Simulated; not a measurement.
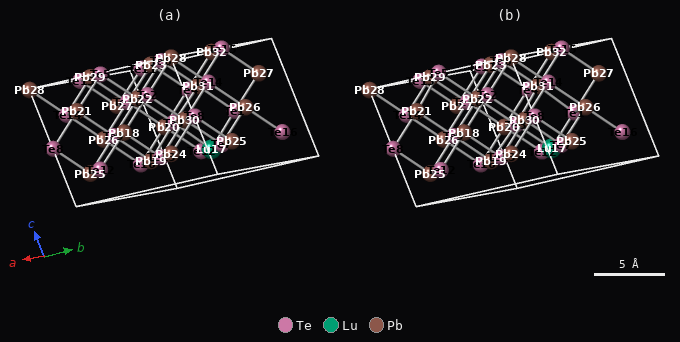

The structure of a defect cell of composition LuTe16Pb15 before (left) and after (right) a relaxation, at one scale.

The picture is a ball-and-stick view of the cell of the calculation (origin shifted), seen from a free direction.

Atoms near the defect were shaken at random by about 0.03 Å in each direction, so part of the fall in energy undoes that.

All numbers below come from an electronic-structure code, DFT PBEsol, scalar-relativistic, plane waves, PAW. Settings: plane-wave cutoff 420 eV; k-point mesh 2 × 2 × 2; occupations gaussian; smearing width 0.02 eV; mesh shifted by (0.5, 0.5, 0.5); collinear spin; atoms relaxed in a fixed cell; force threshold 0.03 eV/Å; at most 40 steps.

### Describe what moved and what it gained.

The largest move is that of Te3, 0.22 Å roughly along [−1 0 −1]. Largest moves by element: Te 0.22 Å, Lu 0.09 Å, Pb 0.01 Å. The cell doesn't change. Near-neighbour distances that change, for instance: Te3–Lu17 3.340 → 3.077 Å, Te3–Pb22 3.145 → 3.366 Å, Te1–Lu17 3.258 → 3.076 Å, Te5–Pb22 3.191 → 3.372 Å. Among the angles between lasting bonds that change: Te3–Pb20–Te12 91.8° → 84.7°, Te1–Pb31–Te3 90.9° → 84.7°, Te11–Pb28–Te12 90.4° → 84.8°. After 2 geometry steps the energy has fallen by 0.377 eV per cell of the calculation. Largest force component: 0.85 eV/Å at the start, 0.0056 eV/Å at the end. The program noted that the starting moments weren't kept. The run may lie on a higher electronic state than the lowest, so the end point isn't shown to be the ground-state structure.

Run time: the PBEsol relaxation behind this (32 atoms in its input) took 11 min on 8 threads of Arm Neoverse V1, with a peak memory of 10 GiB. Launch command: `dft run input.yaml --threads 8 --pin off --max-ram 14336MiB --backend cpu --events-out ev --progress --plain --runs-dir out`. The host was shared with other jobs. The program was a development build.
